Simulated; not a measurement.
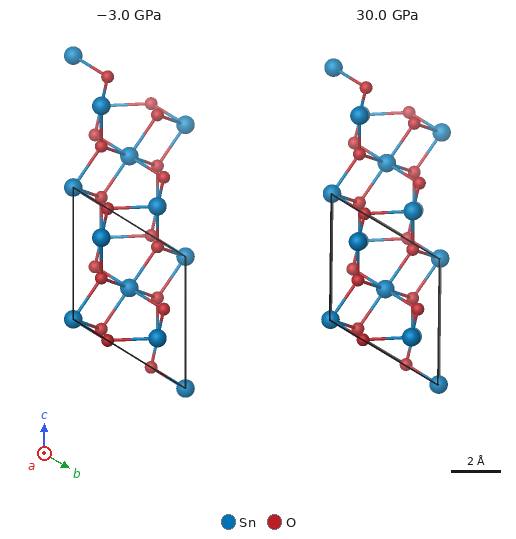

A crystal of SnO$_{2}$ (set up in Imma), relaxed (cell and atoms) at several target pressures. The picture shows the first and the last member. Style: ball-and-stick. Shown: the cell of the calculation, repeated 1 × 1 × 2 with one cell outlined, along the a axis.

Computed with an electronic-structure code: DFT LDA, scalar-relativistic, plane waves, PAW. (plane-wave cutoff 420 eV; k-point mesh 6 × 6 × 6; occupations gaussian; smearing width 0.02 eV; no spin polarisation; cell and atoms relaxed; force threshold 0.008 eV/Å)

```tsv
pressure (GPa)	volume (Å³/atom)	a (Å)	band gap (eV)
−3.0	12.041	5.729	1.00
0.0	11.858	5.699	1.16
3.0	?	?	?
8.0	11.443	5.631	1.56
15.0	11.139	5.580	1.88
30.0	10.608	5.489	2.49
```

**Fill in the missing row.**

Murnaghan's form V = V₀(1 + B′P/B₀)^(−1/B′), with V₀ = 11.858 Å³ from the row at zero pressure, fits the other rows with B₀ = 206 GPa and B′ = 4.60 (largest miss 0.003 Å³). At 3.0 GPa it gives 11.858 × (1 + 4.60 × 3.0/206)^(−1/4.60) = 11.692 Å³ per atom. The calculation gives 11.690 Å³/atom (a = 5.672 Å). The estimate is 0.002 Å³/atom too high. For the gap a parabola through the rows −3.0, 0.0, 8.0 gives 1.31 eV, and the calculation 1.32 eV (semilocal gaps, lower than measured ones as a rule). From the first member to the last: O–Sn 2.059 → 1.949 Å, O–Sn 2.062 → 1.996 Å.

The whole series:

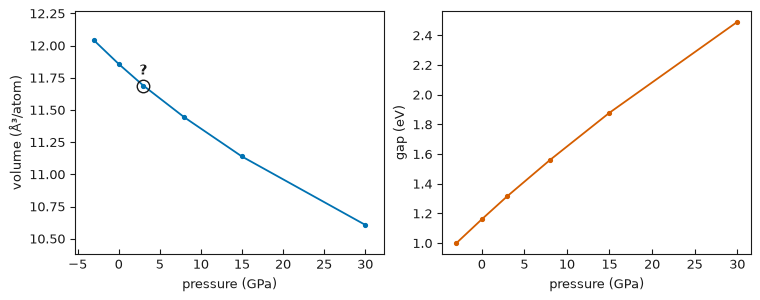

Whether another phase lies lower wasn't checked.

Run times: 6 of the runs behind this (inputs of 12 atoms) took 28 to 92 s of wall time each (median 57 s), on 2 threads of AMD EPYC 7R43 (Zen 3) or Arm Neoverse V2. For example: LDA cell relaxation, 67 s. Launch command: `dft run input.yaml --threads 2 --pin off --max-ram 5120MiB --backend cpu --events-out ev --progress --plain --runs-dir out`. The hosts were shared, so the times are rough. The program was a development build.
